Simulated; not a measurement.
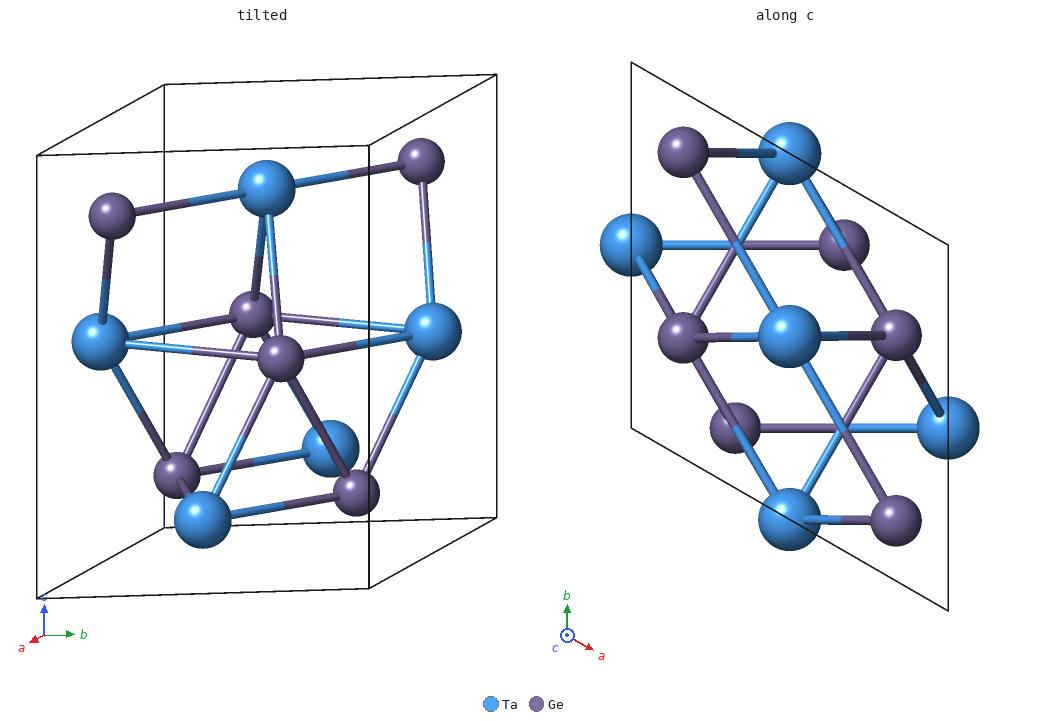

Drawn in the ball-and-stick manner and seen slightly off an axis and along the c axis. One conventional unit cell is framed, with atoms on its boundary repeated. Cell: a = 5.01 Å, b = 5.01 Å, c = 6.80 Å, α = 90.00°, β = 90.00°, γ = 120.00°.

The initial geometry was a structure as deposited in the Crystallography Open Database. Earlier steps of the study may have refined or changed the cell and positions. A calculation with the program used it as input.

Q: Characterise what is shown.

A: The material is TaGe2. It is primitive hexagonal, space group P6_222 (No. 180). One cell contains 3 Ta, 6 Ge, 9 atoms in all. Ta bonds to ten Ge at about 2.7 to 2.9 Å. Not all metal-metal contacts are counted. The bonds build a three-dimensional framework.

Method used: DFT r2SCAN, scalar-relativistic, plane waves, PAW. It ran with a cutoff energy of 500 eV, a 12×12×6 mesh of k-points, Gaussian smearing of 0.1 eV, no spin polarisation.

Q: Metal or not?

A: A metal: bands cross the Fermi level.

Q: Predict the Bader charges.

A: Ta +1.04 e; Ge -0.52 e.

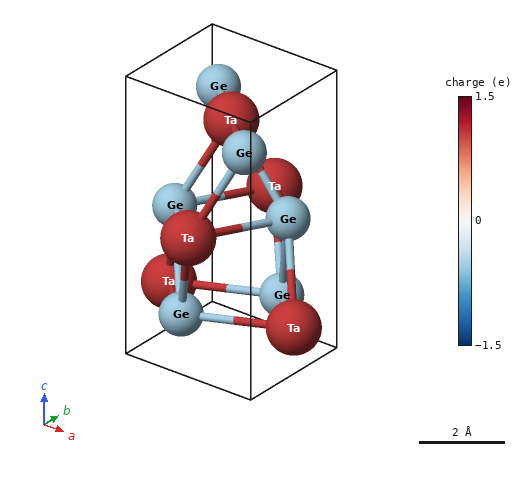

The atoms coloured by those charges. The run's cell of 9 atoms is drawn.

Q: Is the structure in equilibrium?

A: No. The largest force is 0.05 eV/Å, on Ge. The pressure is -3.6 GPa, so the cell would contract.

The r2SCAN single point behind this (9 atoms in its input) took 9.8 min of wall time on one thread of Intel Xeon Platinum 8259CL (Skylake/Cascade Lake), with a peak memory of 1.8 GiB. Launch command: `dft run input.yaml --threads 1 --pin off --max-ram 2560MiB --backend cpu --events-out ev --progress --plain --runs-dir out`. The host was shared with other jobs. The program was a development build.
